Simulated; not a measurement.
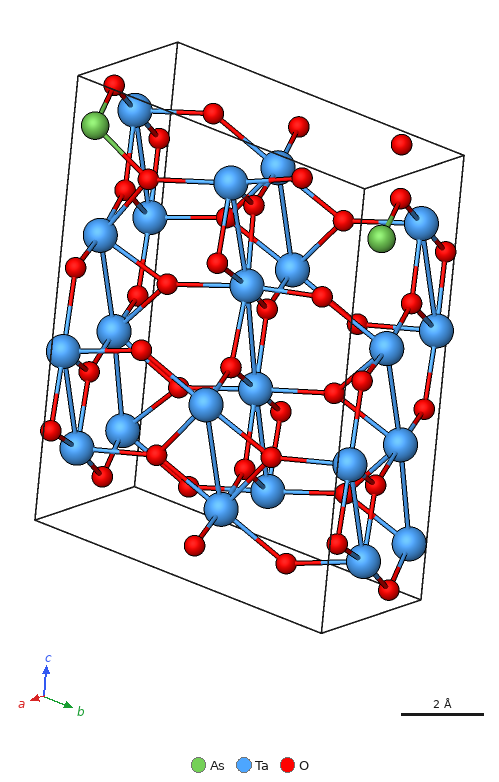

Fig. 1: The input geometry (ball-and-stick view of the cell of the calculation, seen slightly off an axis). An atom can appear more than once, as a periodic image.

# Ta15AsO32: single-point calculation (part 1 of 2)

The run: single-point calculation of Ta15AsO32 (defect cell, 48 atoms in the cell). Method and program: DFT PBE, scalar-relativistic, plane waves, PAW, spin-polarised.

The structure derives from a Materials Project entry.

Log
```
Warning: checkpoint.read: spin seed differs: saved db1af4964575…, current 083a080d8c0e…; the loaded state replaces the seed-built initial guess (but the starting_ns of a DFT+U solve that opens without the state's occupation matrices), so the run may converge into the producing seed's basin, or, where the symmetry group that follows from this deck's starting moments and starting_ns does not hold the saved magnetisation, lose that magnetisation at its first build. Where atoms have moved since the state was saved, this difference can also decide whether moments are moved with them. A self-consistent run of this deck without the state starts from its starting moments and, under a DFT+U term, its starting_ns
scf.n_extra_bands = 18 over 201 filled bands (N_el = 402.0): the run solves 219 bands
Engine: dft, aarch64-unknown-linux-gnu
Pseudopotentials: kind: paw
Pseudopotential: As, paw, valence charge 15, recommended cutoff 420 eV (normal), As.paw
Pseudopotential: Ta, paw, valence charge 13, recommended cutoff 420 eV (normal), Ta.paw
Pseudopotential: O, paw, valence charge 6, recommended cutoff 420 eV (normal), O.paw
Functional definition: PBE
  parameter kappa = 0.804
  parameter beta = 0.06672455060314922
  exchange = pbe_x(kappa = kappa, mu = beta*pi^2/3)
  correlation = pbe_c(beta = beta)
Crystal: 48 atoms, lattice volume = 576.866 Å³
Basis set: ecut = 420 eV, 11269 PW (Γ), exchange–correlation on 108×108×150 points (8 copies of the dense FFT grid, shifted against one another)
Bands: 219, of which v1, the nominal top of the filled ones, is band 201 counted from 1 (200 counted from 0)
Symmetry: 1 space group operations
Space group: P1 (ITA 1), of the structure as read, at distance tolerance 8.3e-5 Å
k-points: 8
Non-local potential: As, projectors of the file, l = 0: 2, l = 1: 2, l = 2: 3, l = 3: 1
Non-local potential: Ta, projectors of the file, l = 0: 3, l = 1: 2, l = 2: 2, l = 3: 1
Non-local potential: O, projectors of the file, l = 0: 2, l = 1: 2, l = 2: 1
PAW form: soft (Blöchl's): semilocal exchange-correlation on the pseudo side does not see the compensation charge
PAW one-centre angular grid: As, 590 points (default); XC on 64 Gauss nodes
PAW one-centre angular grid: Ta, 590 points (default); XC on 64 Gauss nodes
PAW one-centre angular grid: O, 110 points (default); XC on 64 Gauss nodes
Initial density: read from a saved state, or passed on in memory by an earlier SCF of this step, an earlier step, the calling program or the single point that the run made first
Stability of the state it starts from, as read at its close in the collinear treatment: not read negative (Ritz values of 1 − χ₀K, real part plus size of imaginary part, from 1.0 to 1.1, by its mixing steps under no symmetry); its run was given moments
Initial wavefunctions: pseudopotential atomic-orbital guess
Functional: x = pbe(κ = 0.804, μ = 0.2195149727645171), c = pbe(β = 0.06672455060314922)
iter 1 solved again at ethr=2.32e-8 eV; its pass at ethr=3.10e-3 eV (dr2=9.31e-5 eV) is discarded
SCF iter   1: F=—  HF=-172038.734389 eV  |F-HF|=—  |Δ(HF+E_count)|=         —  Δρ=9.93e-7 (↑9.86e-7 ↓9.93e-7)  dr2=4.13e-8  dr2_m=1.12e-12  M=-0.000 μB ∫|m|=0.000 μB  β_m=0.30  ethr=2.32e-8  ⟨swp⟩=4.6  Hψ=26308  notcnv=0
preconditioner: auto → Kerker (q_TF=auto, 2.569 Å⁻¹)  [metal: Δε(μ)=0.045 eV  Ē_g=9.964 eV  σ=0.050 eV  W_gap=0.47  n_scr=168 (ndim 8)  ℏωp=25.5 eV  f_vac=0.048  D(μ)=7.47/eV (n_scr^D=32)]
spin=Collinear: Kerker preconditioning applied to the charge; magnetization (m = ρ↑ − ρ↓) channel mixes plain (no charge-response kernel on spin).
SCF iter   2: F=-172038.734389 eV  HF=-172038.734389 eV  |F-HF|=8.47e-9  |Δ(HF+E_count)|=   6.58e-9  Δρ=5.14e-7 (↑5.10e-7 ↓5.14e-7)  dr2=1.35e-8  dr2_m=7.63e-13  M=-0.000 μB ∫|m|=0.000 μB  ethr=1.03e-11  ⟨swp⟩=7.9  Hψ=13218  notcnv=0
SCF 1 converged in 2 iterations: F = -172038.734389 eV  dr2 = 1.35e-8
  greatest PAW one-centre occupation: 1.000 electrons in one spin orbital (limit 2), on the As atom at site 0 (counted from 0), in its partial waves of l = 2
NSCF: frozen V_eff on 8 k-points
SCF converged after 2 iterations
Magnetization: -0.0000 μB (201.0000 up, 201.0000 down)
Absolute magnetization: 0.0000 μB (∫|ρ↑−ρ↓|, with the PAW one-centre terms)
Spin contamination: 0.0000 ħ² per cell (⟨S²⟩ above its minimum at these occupations)
Per-site moments (μB) at R_I (Å): [(-2.1253545058091693e-8, 0.7746000694884102), (8.472508298986535e-8, 0.8332152471045021), (3.522015892379284e-8, 0.8339931269409994), (-2.7982202043337445e-7, 0.8339434869244291), (-3.6565085296982886e-7, 0.8252189449510037), (-3.0036990576029556e-8, 0.8333888865444905), (-4.2620818841308576e-8, 0.8344424377217569), (-4.465127209218139e-8, 0.8317784543434811), (-1.3245142501098026e-8, 0.8020600086873745), (-9.634105046256461e-8, 0.818516892678734), (-4.5133004462123335e-7, 0.8410044545046033), (-5.0227471173843485e-8, 0.784484816979454), (5.3196442399745434e-9, 0.7938270937063351), (-1.891851002407547e-7, 0.836203422519007), (1.3580824472180667e-8, 0.8224348022539606), (-6.512423904292985e-8, 0.8382039230343563), (4.8343681659672866e-8, 0.8255694533502915), (7.078153035214715e-9, 0.844027601347973), (4.234000474822373e-9, 0.8339931269409994), (7.809073506249642e-8, 0.8339434869244291), (5.761060572338571e-8, 0.8366215317046629), (3.8936791505051405e-9, 0.8452148227610192), (-3.448407400745509e-9, 0.834646966256352), (9.9454212795498e-9, 0.8341873868550953), (2.9248450829938105e-8, 0.8020600086873745), (2.5588785840317597e-8, 0.8339515954897131), (2.157642302146419e-9, 0.8429706881055143), (7.603796363678757e-8, 0.8350782973584997), (2.70880627155557e-8, 0.8322513942672709), (-3.407734349714297e-9, 0.8333888865444905), (5.737142801538877e-9, 0.8344424377217569), (1.446320705635789e-8, 0.8317784543434811), (5.69603723163727e-8, 0.784484816979454), (3.7655093140813035e-8, 0.7938270937063351), (-1.1820583411085231e-8, 0.8423989816359891), (1.2741446171113946e-8, 0.8332152471045021), (5.6453210335416785e-8, 0.8252189449510037), (-1.582253551106832e-8, 0.8339020115908878), (-4.726348446575086e-8, 0.842156301386687), (-5.701235171707256e-8, 0.8402297995771495), (-1.570663243853761e-8, 0.833792634002155), (-2.1163364338111286e-8, 0.8412829803654622), (-2.7387526324832587e-8, 0.8410044545046033), (7.885290685155115e-8, 0.7746000694884102), (3.0992674970843515e-8, 0.8433655324736841), (-4.804440066685923e-8, 0.8425999984963319), (2.7792077323973863e-8, 0.8224348022539606), (7.611251893599518e-8, 0.7919443294682215)]
Free energy (F): -172038.734389 eV
Harris-Foulkes:  -172038.734389 eV  (|F-HF|=8.47e-9)
Internal energy: -172038.725049 eV  (E = F + TS)
E sigma→0 (E₀):  -172038.729719 eV
Entropy (-TS):   -0.009340 eV (-0.195 meV/atom)
Fermi energy:    13.136690 eV
--- Per-component energies (eV) ---
  E_band       = -2924.366072
  E_kinetic    = 11186.481825
  E_local      = -24193.246302  (includes V_loc(G=0)·N_el)
  E_nonlocal   = 1077.784705
  E_hartree    = 8875.395298
  E_xc         = -5706.534175
  E_vxc        = -6138.255533  (∫ρ·V_xc dr)
  E_paw        = -132846.369766  (= ΣΔE_a)
  E_vpaw       = -2608.003037  (= ΣTr[D̂ρ^β])
  E_aug_tail   = 0.082339  (compensation charges beyond the density's cutoff)
  E_ewald      = -30432.318972
  E_smearing   = -0.009340  (= −TS)
  E_closure    = 0.000000  (closes the sum)
  Σ components = -172038.734389   (vs F -172038.734389, Δ=0.00e0)
--- Forces (eV/Å), atoms counted from 1 ---
  atom   1  As     0.00136744    -0.01169513     0.00081216
  atom   2  Ta     0.00768024     0.00308501     0.02098512
  atom   3  Ta    -0.00841874    -0.00007342     0.00809412
  atom   4  Ta     0.00437963    -0.00555622    -0.00151725
  atom   5  Ta     0.00979608    -0.00951185    -0.00970396
  atom   6  Ta    -0.00288567     0.00385983    -0.00038766
  atom   7  Ta    -0.00504960    -0.00185057    -0.00625216
  atom   8  Ta    -0.00951051    -0.00748719     0.00969183
  atom   9  Ta    -0.01273844     0.01387856    -0.00304754
  atom  10  Ta    -0.00432475    -0.00359908     0.02767095
  atom  11  Ta     0.00365971     0.01167592    -0.00112626
  atom  12  Ta     0.00353056     0.00177993     0.00314100
  atom  13  Ta    -0.00448041    -0.00627089    -0.00487794
  atom  14  Ta    -0.00951239     0.00247638     0.00107715
  atom  15  Ta     0.01045892     0.00576979    -0.00636292
  atom  16  Ta    -0.00942060     0.00170252     0.00393058
  atom  17  O      0.00120457     0.00353052     0.00657147
  atom  18  O     -0.00649322     0.00731225    -0.00539070
  atom  19  O      0.00278241    -0.00055733    -0.00077033
  atom  20  O     -0.00383757     0.00127929    -0.00164325
  atom  21  O     -0.00111101     0.00169433    -0.00865758
  atom  22  O      0.00118696     0.00211488     0.00362598
  atom  23  O      0.00551230    -0.00123482     0.00395984
  atom  24  O      0.00331773     0.00012050    -0.00365794
  atom  25  O      0.01087448    -0.00737158    -0.00240230
  atom  26  O      0.00271760    -0.00743924    -0.01951882
  atom  27  O      0.00238092    -0.00366549     0.00127764
  atom  28  O     -0.00081355    -0.00359499     0.00496326
  atom  29  O     -0.00208382     0.00222389     0.00113922
  atom  30  O      0.00102622    -0.00330322     0.00267012
  atom  31  O     -0.00104959     0.00216364     0.00102832
  atom  32  O      0.00314246     0.00063414    -0.00533870
  atom  33  O     -0.00596233    -0.00174783    -0.00270174
  atom  34  O      0.00720364     0.00725852    -0.00822088
  atom  35  O      0.00001702    -0.00103399    -0.00176354
  atom  36  O     -0.00368716    -0.00351726    -0.00159280
  atom  37  O      0.00211889     0.00257598     0.00488013
  atom  38  O      0.00324823     0.00120605    -0.00711908
  atom  39  O     -0.00985373    -0.01037361    -0.00140722
  atom  40  O     -0.00184458    -0.00455185     0.00824525
  atom  41  O      0.00075376    -0.00144702    -0.00009082
  atom  42  O      0.01032277     0.00625718     0.00070562
  atom  43  O      0.00738724     0.00677498    -0.00729908
  atom  44  O     -0.00478652    -0.00289266    -0.00773744
  atom  45  O     -0.00213819     0.00152343     0.00053535
  atom  46  O      0.00669432     0.00716851    -0.00435858
  atom  47  O     -0.00705024    -0.00536956     0.00965457
  atom  48  O      0.00427442     0.00606605    -0.00172869
  max |Σ_I F_I| component: 1.55e-5 eV/Å
--- Band table (eV; the first three rows and the last of 16) ---
  k-point 0 ↑: bands = ["-57.0850", "-56.8946", "-56.8224", "-56.8044", "-56.6686", "-56.6446", "-56.5849", "-56.5579", "-56.5329", "-56.5230", "-56.5199", "-56.4934", "-56.4929", "-56.2764", "-56.0663", "-24.8038", "-24.7915", "-24.7533", "-24.7200", "-24.7069", "-24.0001", "-23.6711", "-23.6685", "-23.6264", "-23.5939", "-23.5836", "-23.5559", "-23.4992", "-23.4773", "-23.4666", "-23.4366", "-23.4003", "-23.3959", "-23.3819", "-23.3556", "-23.3468", "-23.3371", "-23.3172", "-23.3001", "-23.2676",
      "-23.2438", "-23.2352", "-23.2261", "-23.2167", "-23.1962", "-23.1818", "-23.1436", "-23.1263", "-23.1027", "-23.0934", "-23.0642", "-23.0411", "-23.0257", "-22.9982", "-22.9750", "-22.9644", "-22.9038", "-22.9016", "-22.8794", "-22.7555", "-22.7198", "-22.6669", "-22.5661", "-22.5645", "-22.4263", "-8.2269", "-7.7346", "-7.5512", "-7.4475", "-7.3912", "-7.3387", "-7.2004", "-7.1950", "-7.1751", "-7.1378", "-7.0875", "-7.0216", "-6.9753", "-6.9700", "-6.8264",
      "-6.7896", "-6.6651", "-6.6330", "-6.5896", "-6.5736", "-6.5298", "-6.5027", "-6.4516", "-6.4425", "-6.3097", "-6.2364", "-6.1700", "-6.1426", "-6.1200", "-6.0304", "-5.9710", "-5.8942", "0.9472", "3.9005", "4.1190", "4.2030", "4.4499", "4.5710", "4.7291", "4.7406", "4.7976", "4.8298", "4.9076", "4.9653", "4.9764", "5.0140", "5.0395", "5.0535", "5.0863", "5.1368", "5.2023", "5.2446", "5.3639", "5.4574", "5.8087",
      "5.9033", "5.9223", "5.9493", "6.0031", "6.0472", "6.1752", "6.2446", "6.3853", "6.4553", "6.5825", "6.6520", "6.7006", "6.7160", "6.7497", "6.7597", "6.7798", "6.8193", "6.9149", "6.9454", "7.0354", "7.0614", "7.0893", "7.1306", "7.1838", "7.3308", "7.4068", "7.4236", "7.4312", "7.5194", "7.5384", "7.5561", "7.5800", "7.6236", "7.6554", "7.6868", "7.7201", "7.8592", "7.9008", "7.9368", "7.9528",
      "7.9747", "8.0150", "8.0330", "8.0711", "8.0968", "8.1183", "8.1384", "8.1894", "8.2129", "8.3801", "8.4014", "8.4665", "8.5142", "8.6507", "8.6736", "8.7301", "8.7816", "8.8474", "8.9026", "8.9207", "8.9515", "8.9600", "8.9936", "9.0523", "9.0633", "9.0842", "9.1760", "9.2185", "9.2286", "9.4163", "9.4858", "9.5466", "9.9304", "10.2355", "11.5157", "11.6217", "11.6524", "11.8406", "12.6005", "12.7060",
      "12.7649", "12.8560", "13.3530", "13.5396", "13.6005", "13.6292", "13.7075", "13.7832", "13.8833", "13.9202", "13.9566", "14.0053", "14.0838", "14.2068", "14.2542", "14.3415", "14.3447", "14.6276", "14.8286"]
```

Run time: the run behind this (48 atoms in its input, 2 SCF iterations) took 6 min of wall time on 4 threads of Arm Neoverse V2, with a peak memory of 4 GiB. The command was `dft run input.yaml --threads 4 --pin off --max-ram 10240MiB --backend cpu --events-out ev --progress --plain --runs-dir out`. The host was shared, and the program was a development build.
